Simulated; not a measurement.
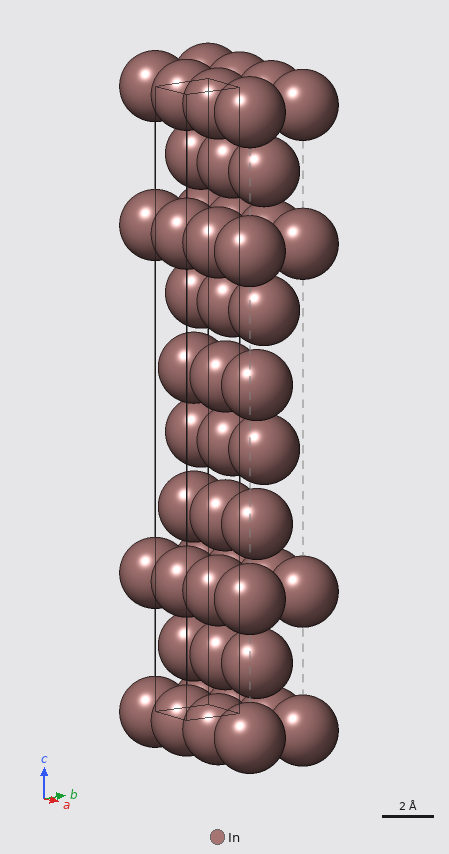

Figure: space-filling view slightly off an axis. Solid lines give the conventional unit cell, repeated here 3×1×1 times.

Explain the picture.

The element is indium. Space group R-3m (No. 166), lattice rhombohedral (trigonal R). The structure is of the kind named α-samarium (9R) type. The cell holds nine atoms. Each In atom has twelve In at about 3.4 Å around it.

Source of the structure: a structure listed in the Materials Project. The cell was then strained or its atoms displaced on purpose. It was run through an electronic-structure code as a DFT input.

Cost: the run behind this (3 atoms in its input) took 2.1 min of wall time on one thread of Arm Neoverse V2, with a peak memory of 1.2 GiB. The host was shared with other jobs. The program was a development build.
